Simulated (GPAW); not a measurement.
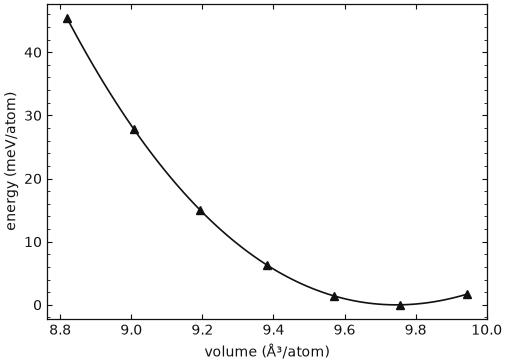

The plot gives the computed energy against volume for MgO₂, space group Pa-3 (No. 205).

Cell as given: a = 4.829 Å, b = 4.829 Å, c = 4.829 Å, α = 90.00°, β = 90.00°, γ = 90.00°; 12 atoms.

Computed with GPAW 26.7.0: PAW DFT in plane waves, on a grid or in atomic orbitals, no spin polarisation; energies at scaled volumes of the given cell, shape and fractions fixed, counted from the fit's minimum, third-order Birch-Murnaghan fit. Level: PBE.

k mesh 6×6×6; occupations Fermi–Dirac; smearing width 0.05 eV; potentials GPAW PAW data sets (gpaw data 1.2.1); wave cutoff 800 eV; program settings basis pw.

Tabulate the plotted points.

```
volume (Å³/atom)  energy (meV/atom)
          8.8189              45.41
          9.0065              27.86
          9.1942              14.97
          9.3818               6.30
          9.5694               1.42
          9.7571               0.01
          9.9447               1.70
```

Keep in mind: the atomic fractions, and in a volume scan the shape, are frozen while scaling, which makes layered, chain and framework solids too stiff.

Run time: the PBE equation of state behind this (12 atoms in its input) needed 31 min on one thread of Arm Neoverse V2. The host was shared with other jobs, which can slow a run.
